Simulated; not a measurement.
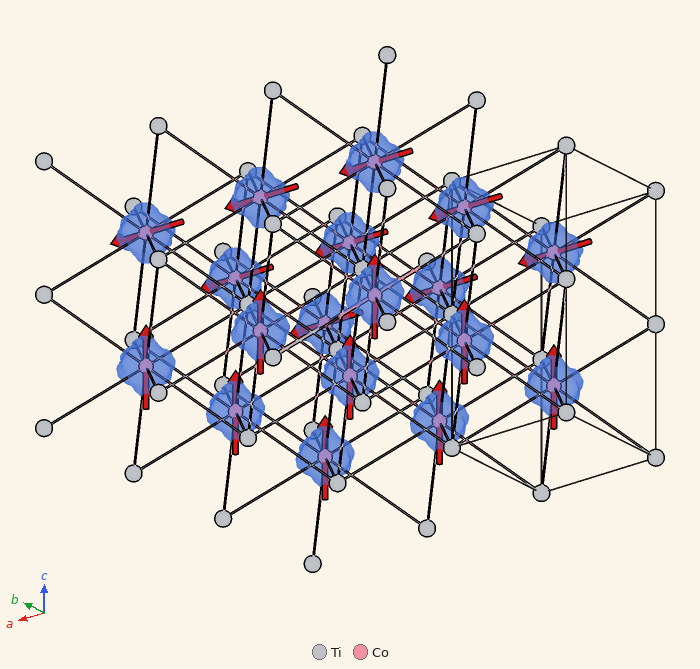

Figure. TiCo. Isosurface of the size of the magnetisation density at 0.3 e/Å³ (blue), with the spin moments of the magnetic sites as arrows; seen at an oblique angle.

Space group Pm-3m; a cell that goes back to a database of computed crystals (as listed there, or changed since), not necessarily the ambient phase; with non-collinear spins.

The calculation used an electronic-structure code, DFT, PBE, PAW with the program's default frozen-core files, scalar-relativistic.

Core electrons are frozen (PAW), and the valence fields are smoothed inside the atomic spheres.

### Describe the magnetic structure.

Spin moments: Co 0.9 μB. They are not collinear: the angles between them are about 90°, and a net moment remains.

The run behind this (4 atoms in its input) took 30 s (wall time) on 2 threads of AMD EPYC 9R45 (Zen 5), with a peak memory of 0.94 GiB. The host was shared, and the program was a development build.
